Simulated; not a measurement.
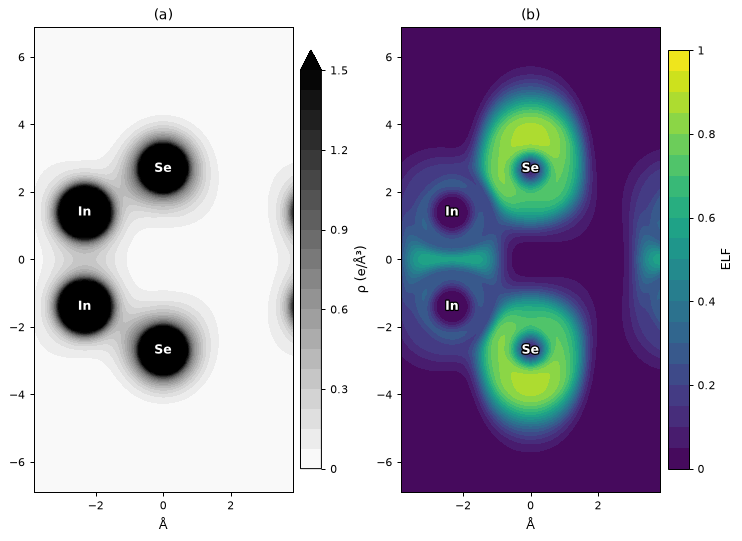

The picture shows: InSe (slab). (a) valence electron density; (b) ELF on the (110) plane of the calculation cell, a cut from vacuum to vacuum.

Theory: DFT PBE+D3(BJ), scalar-relativistic, plane waves, PAW.

The density is the valence pseudo-density of a PAW calculation; it isn't the true density close to the nuclei.

Question: Read the bonding off the picture.

Answer: Atoms in the plane: Se and In. In–Se (2.66 Å): the density is about 0.39 e/Å³ at the midpoint; the ELF is about 0.50 at the midpoint. In–In (2.79 Å): ρ at the midpoint is about 0.34 e/Å³; the ELF reaches about 0.55 near the midpoint. The density dies away to nearly zero in the vacuum. The ELF also peaks beside Se, away from the bonds: lone-pair regions.

A run of the PBE+D3(BJ) cell relaxation behind this (4 atoms in its input) took 86 s of wall time on 2 threads of AMD EPYC 7R43 (Zen 3). The host was shared with other jobs. The program was a development build.
